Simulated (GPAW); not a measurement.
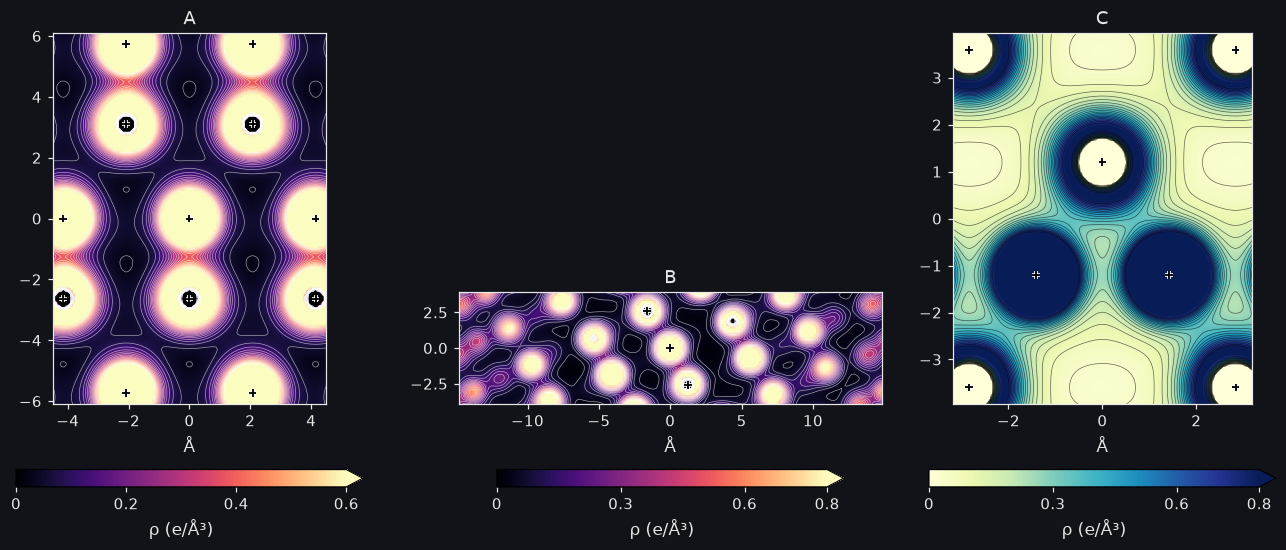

The valence charge density (pseudo) of 3 systems, each on a plane through atoms (crosses mark nuclei in the plane).

Theory: GPAW 26.7.0, Kohn-Sham DFT of a periodic cell, PBEsol, PAW data sets made by gpaw-setup for the functional.

System 1: TePd, the (110) plane of the conventional cell. Space group P6₃/mmc.

```xyz
4
Lattice="4.1521 0.0000 0.0000 -2.0760 3.5958 0.0000 0.0000 0.0000 5.6719" Properties=species:S:1:pos:R:3 pbc="T T T"
Te    2.0761    1.1986    4.2539
Te    0.0000    2.3972    1.4180
Pd    0.0000    0.0000    2.8359
Pd    0.0000    0.0000    0.0000
```

System 2: SnS, the (001) plane of the conventional cell. Space group Cmcm; not relaxed (largest force 0.5 eV/Å); computed pressure about −4 GPa in this cell.

```cif
data_structure
_symmetry_space_group_name_H-M 'P 1'
_symmetry_Int_Tables_number 1
_cell_length_a 4.1480
_cell_length_b 11.4800
_cell_length_c 4.1770
_cell_angle_alpha 90.000
_cell_angle_beta 90.000
_cell_angle_gamma 90.000
_cell_volume 198.90
loop_
_atom_site_label
_atom_site_type_symbol
_atom_site_fract_x
_atom_site_fract_y
_atom_site_fract_z
_atom_site_occupancy
Sn1 Sn 0.00000 0.88000 0.75000 1
Sn2 Sn 0.50000 0.38000 0.75000 1
Sn3 Sn 0.00000 0.12000 0.25000 1
Sn4 Sn 0.50000 0.62000 0.25000 1
S1 S 0.00000 0.65100 0.75000 1
S2 S 0.50000 0.15100 0.75000 1
S3 S 0.00000 0.34900 0.25000 1
S4 S 0.50000 0.84900 0.25000 1
```

System 3: Bi2Se3, the (111) plane of the conventional cell. Space group R-3m.

```cif
data_structure
_symmetry_space_group_name_H-M 'P 1'
_symmetry_Int_Tables_number 1
_cell_length_a 4.1430
_cell_length_b 4.1430
_cell_length_c 28.6360
_cell_angle_alpha 90.000
_cell_angle_beta 90.000
_cell_angle_gamma 120.000
_cell_volume 425.67
loop_
_atom_site_label
_atom_site_type_symbol
_atom_site_fract_x
_atom_site_fract_y
_atom_site_fract_z
_atom_site_occupancy
Bi1 Bi 0.33333 0.66667 0.26587 1
Bi2 Bi 0.00000 0.00000 0.59920 1
Bi3 Bi 0.66667 0.33333 0.93253 1
Bi4 Bi 0.33333 0.66667 0.06747 1
Bi5 Bi 0.00000 0.00000 0.40080 1
Bi6 Bi 0.66667 0.33333 0.73413 1
Se1 Se 0.66667 0.33333 0.12163 1
Se2 Se 0.33333 0.66667 0.45497 1
Se3 Se 0.00000 0.00000 0.78830 1
Se4 Se 0.00000 0.00000 0.21170 1
Se5 Se 0.66667 0.33333 0.54503 1
Se6 Se 0.33333 0.66667 0.87837 1
Se7 Se 0.00000 0.00000 0.00000 1
Se8 Se 0.66667 0.33333 0.33333 1
Se9 Se 0.33333 0.66667 0.66667 1
```

Match each panel to its system.

Answer. Panel A is system 2, SnS: the plane holds Sn and S. Sn–S (2.63 Å): ρ is about 0.4 e/Å³ halfway. Panel B is system 3, Bi2Se3: the plane holds Bi and Se. Bi–Se (2.85 Å): ρ at the midpoint is about 0.34 e/Å³. Panel C is system 1, TePd: the plane holds Te and Pd. Te–Pd (2.79 Å): ρ at the midpoint is about 0.35 e/Å³.

Time and hardware: 3 timed runs behind this (PBEsol single point; inputs of 4 to 5 atoms) needed 74 s to 4.4 min of wall time each, on 1 to 4 threads or MPI ranks of various Arm Neoverse and Intel Xeon processors. The hosts were shared with other jobs, which can slow a run.
